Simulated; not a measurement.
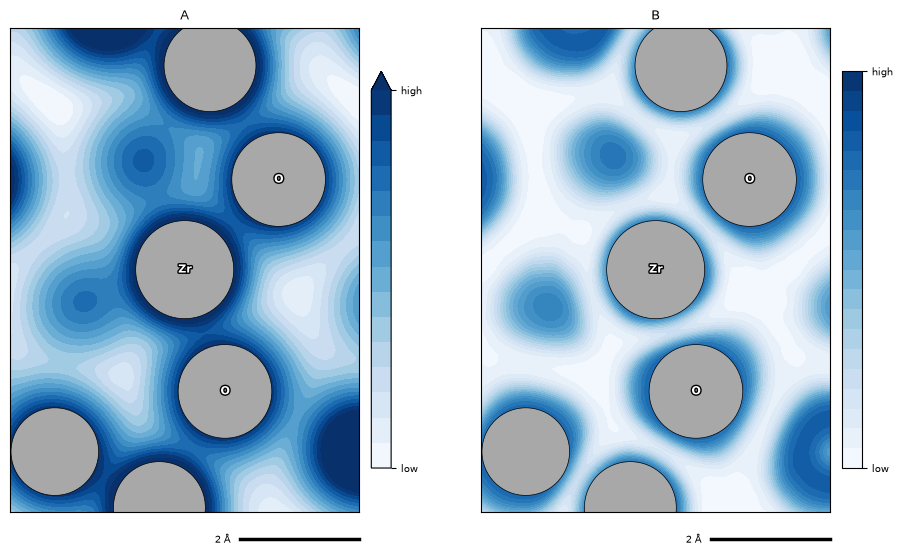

ZrO2: 2 fields on the (011) plane of the conventional cell, with unlabelled colour scales. Grey discs cover the atomic cores.

Space group P2₁/c; computed pressure about 6 GPa in this cell.

Method: DFT, PBE, plane-wave PAW, default files, scalar-relativistic, frozen cores.

### Which field does each panel show? The fields are: electron localisation function and valence pseudo-density.

Panel A: valence pseudo-density. Panel B: electron localisation function. From the grid: Zr–O (2.14 Å): ρ at the midpoint is about 0.61 e/Å³; the ELF peaks at about 0.85 in the valence shell of O, 0.6 Å from its nucleus, and drops to about 0.20 between the two atoms (no localised pair shows between them).

The run behind this (12 atoms in its input) took 23 s of wall time on one thread of Intel Xeon Platinum 8259CL (Skylake/Cascade Lake), with a peak memory of 0.59 GiB. The host was shared, and the program was a development build.
